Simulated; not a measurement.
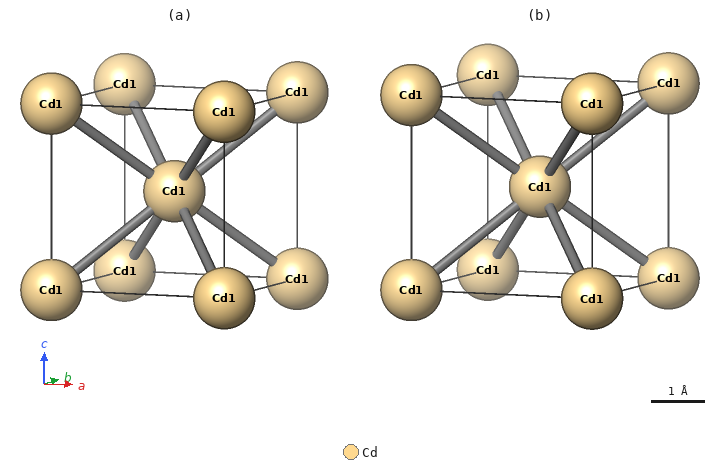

Left: a symmetric starting cell of Cd. Right: the same structure after one change, at the same scale. Style: ball-and-stick. Shown: the conventional cell (2 times the calculation's cell), slightly off an axis. Lengths and directions refer to the drawn axes.

Computed with DFT PBE, scalar-relativistic, plane waves, PAW. (plane-wave cutoff 420 eV; k-point mesh 16 × 16 × 16; occupations gaussian; smearing width 0.1 eV; no spin polarisation)

Q: What distinguishes the right structure from the left one?

A: All lengths are scaled by +4.6 % (volume +14.3 %), the atoms keeping their fractional coordinates. No relaxation follows. The starting cell wasn't computed here and needn't be at equilibrium, so the pressure needn't be due to the change alone.

Q: And its effect?

A: The pressure is −2.8 GPa (not all of it need come from the change, since the unchanged cell can be under pressure at this level too). All forces vanish by symmetry. Among the bonded contacts that change: Cd–Cd 3.091 → 3.231 Å. The space group stays Im-3m (No. 229).

Run time: the PBE single point behind this took 2.5 s (wall time) on one thread (processor not recorded). The program was a development build.
